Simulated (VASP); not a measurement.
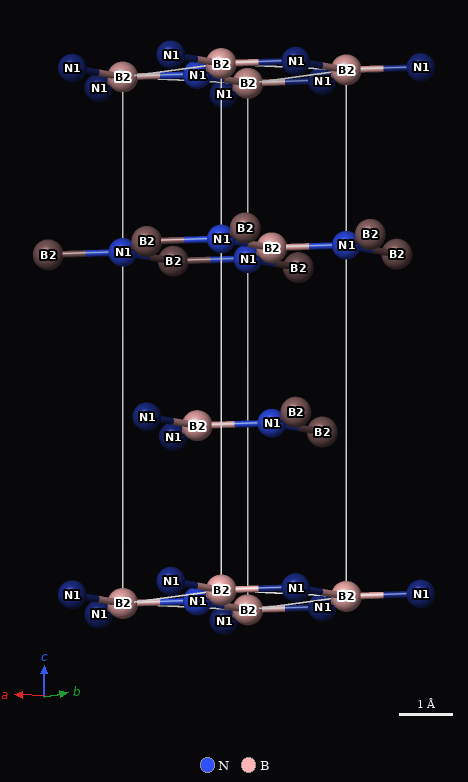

**Figure 1.** The input geometry of run 1 (ball-and-stick view of the cell 3 times as large as that of the calculation, set on its symmetry axes, seen at an oblique angle; neighbours outside the cell are drawn fainter; atoms are numbered from 1 in the order of the input).

**BN: a changed input and its effect**

System: BN (R3m, 2 atoms in the cell).
Method of run 1: Kohn-Sham DFT of a periodic cell, optB88-vdW, VASP PAW PBE potentials, recommended, no spin polarisation (VASP 6.6.1).

The structure derives from a Materials Project entry. 

### INCAR, run 1
```
PREC = Accurate
ENCUT = 600
EDIFF = 1E-6
ISMEAR = -1
SIGMA = 0.05
LREAL = False
LASPH = True
NELM = 100
ALGO = Fast
ISIF = 3
LWAVE = False
LCHARG = False
GGA = BO
LUSE_VDW = True
AGGAC = 0.0
PARAM1 = 0.1833333333
PARAM2 = 0.22
IBRION = 2
NSW = 40
EDIFFG = -0.01
```

### KPOINTS, run 1
```
Automatic mesh
0
Gamma
  12 12 12
```

### POSCAR, run 1
```
BN
1.0
    1.2511217832      0.7223354983      3.3729344033
   -1.2511217832      0.7223354983      3.3729344033
    0.0000000000     -1.4446709966      3.3729344033
N B
1 1
Direct
    0.6672382000      0.6672382000      0.6672382000
    0.0003288000      0.0003288000      0.0003288000
```

Command:
```bash
cat potpaw_PBE.64/N/POTCAR potpaw_PBE.64/B/POTCAR > POTCAR
mpirun -np 1 vasp_std > vasp.out
```

Hardware: 1 thread of Intel Xeon @ 2.90GHz (Ice Lake), 64 GiB of memory available, shared host.

### OSZICAR and lines of OUTCAR (run 1)
```
N       E                     dE             d eps       ncg     rms          rms(c)
DAV:   1     0.195827123894E+02    0.19583E+02   -0.52059E+03  3072   0.105E+03
DAV:   2    -0.169998056214E+02   -0.36583E+02   -0.35364E+02  4088   0.197E+02
DAV:   3    -0.175607806220E+02   -0.56098E+00   -0.56098E+00  3752   0.298E+01
DAV:   4    -0.175622244300E+02   -0.14438E-02   -0.14438E-02  4880   0.127E+00
DAV:   5    -0.175622247233E+02   -0.29331E-06   -0.29331E-06  3680   0.166E-02    0.830E+00
RMM:   6    -0.157627812128E+02    0.17994E+01   -0.27028E+00  3024   0.150E+01    0.356E+00
RMM:   7    -0.156307467364E+02    0.13203E+00   -0.54902E-01  3024   0.792E+00    0.212E+00
[...]
RMM:   4    -0.155951605860E+02    0.45610E-05   -0.96853E-06  3024   0.391E-02    0.493E-03
RMM:   5    -0.155951602819E+02    0.30414E-06   -0.22428E-06  2368   0.184E-02
  10 F= -.15595160E+02 E0= -.15595160E+02  d E =0.339584E-03
       N       E                     dE             d eps       ncg     rms          rms(c)
DAV:   1    -0.155957011857E+02   -0.54060E-03   -0.14934E-02  3112   0.130E+00    0.101E-01
RMM:   2    -0.155955253276E+02    0.17586E-03   -0.31992E-04  3024   0.195E-01    0.369E-02
RMM:   3    -0.155955153755E+02    0.99521E-05   -0.78954E-05  3024   0.950E-02    0.149E-02
RMM:   4    -0.155955109126E+02    0.44629E-05   -0.71904E-06  3024   0.336E-02    0.434E-03
RMM:   5    -0.155955104671E+02    0.44549E-06   -0.16895E-06  2259   0.159E-02
  11 F= -.15595510E+02 E0= -.15595510E+02  d E =-.106017E-04
[... from OUTCAR:]
  free energy    TOTEN  =       -15.59551047 eV
  energy without entropy =      -15.59551047  energy(sigma->0) =      -15.59551047
 E-fermi :   3.3250     XC(G=0): -10.3647     alpha+bet :-11.1792
  free  energy   TOTEN  =       -15.5955104671 eV
  energy  without entropy=      -15.5955104671  energy(sigma->0) =      -15.59551047
```

The input of run 2 differs as follows (lines with − go, lines with + come):
```diff
-EDIFF = 1E-6
+EDIFF = 1E-7
-GGA = BO
+GGA = MK
-PARAM1 = 0.1833333333
-PARAM2 = 0.22
+PARAM1 = 0.1234
+PARAM2 = 0.711357
+ZAB_VDW = -1.8867
-Automatic mesh
+regular mesh
```

What does this change do to the results?

The total energies belong to different methods, so their difference says nothing on which is more stable or more accurate. The gap on the mesh goes from 4.19 to 4.10 eV. The volume per atom goes from 8.85 to 8.78 Å³. The SCF takes 89 iterations over all geometry steps against 70.

### OSZICAR and lines of OUTCAR (run 2)
```
N       E                     dE             d eps       ncg     rms          rms(c)
DAV:   1     0.190743635636E+02    0.19074E+02   -0.51988E+03  3072   0.105E+03
DAV:   2    -0.172452119526E+02   -0.36320E+02   -0.35062E+02  4088   0.196E+02
DAV:   3    -0.178015547012E+02   -0.55634E+00   -0.55634E+00  3720   0.295E+01
DAV:   4    -0.178029625438E+02   -0.14078E-02   -0.14078E-02  4896   0.126E+00
DAV:   5    -0.178029628670E+02   -0.32316E-06   -0.32316E-06  3664   0.165E-02    0.808E+00
RMM:   6    -0.161264661374E+02    0.16765E+01   -0.24520E+00  3024   0.142E+01    0.359E+00
RMM:   7    -0.159941119455E+02    0.13235E+00   -0.50571E-01  3024   0.754E+00    0.212E+00
[...]
RMM:   7    -0.159600787725E+02    0.14326E-07   -0.24134E-07  2527   0.550E-03
  10 F= -.15960079E+02 E0= -.15960079E+02  d E =0.495864E-03
       N       E                     dE             d eps       ncg     rms          rms(c)
DAV:   1    -0.159608526702E+02   -0.77388E-03   -0.29181E-02  3032   0.179E+00    0.118E-01
RMM:   2    -0.159606092723E+02    0.24340E-03   -0.47410E-04  3024   0.245E-01    0.425E-02
RMM:   3    -0.159605980888E+02    0.11183E-04   -0.11448E-04  3024   0.116E-01    0.169E-02
RMM:   4    -0.159605930994E+02    0.49894E-05   -0.10213E-05  3024   0.410E-02    0.536E-03
RMM:   5    -0.159605924569E+02    0.64247E-06   -0.22274E-06  3024   0.189E-02    0.254E-03
RMM:   6    -0.159605925220E+02   -0.65106E-07   -0.59504E-07  2871   0.803E-03
  11 F= -.15960593E+02 E0= -.15960593E+02  d E =-.178858E-04
[... from OUTCAR:]
  free energy    TOTEN  =       -15.96059252 eV
  energy without entropy =      -15.96059252  energy(sigma->0) =      -15.96059252
 E-fermi :   3.4356     XC(G=0): -10.4560     alpha+bet :-11.2714
  free  energy   TOTEN  =       -15.9605925220 eV
  energy  without entropy=      -15.9605925220  energy(sigma->0) =      -15.96059252
```

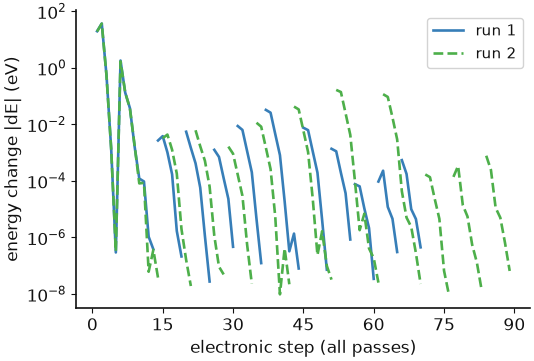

**Figure 2.** Convergence of the two runs: energy change |dE| against the electronic step. A break in a curve parts two SCF passes. Run 1 takes 70 steps in all, and run 2 takes 89.

### The two runs side by side

| quantity | run 1 | run 2 |
| --- | --- | --- |
| outcome | converged | converged |
| free energy per atom (eV) | −7.7978 | −7.9803 |
| gap on the mesh (eV) | 4.19 | 4.10 |
| pressure (GPa) | 0.03 | 0.04 |
| volume per atom (Å³) | 8.85 | 8.78 |
| largest force (eV/Å) | 0.006 | 0.008 |
| SCF iterations | 70 | 89 |
| irreducible k-points | 189 | 189 |

Timing: two timed runs behind this (inputs of 2 atoms) took 10 min of wall time each, on one MPI rank of Intel Xeon Platinum 8375C (Ice Lake). Among them: optB88-vdW cell relaxation, 10 min. The machines were shared with other jobs, which can slow a run.
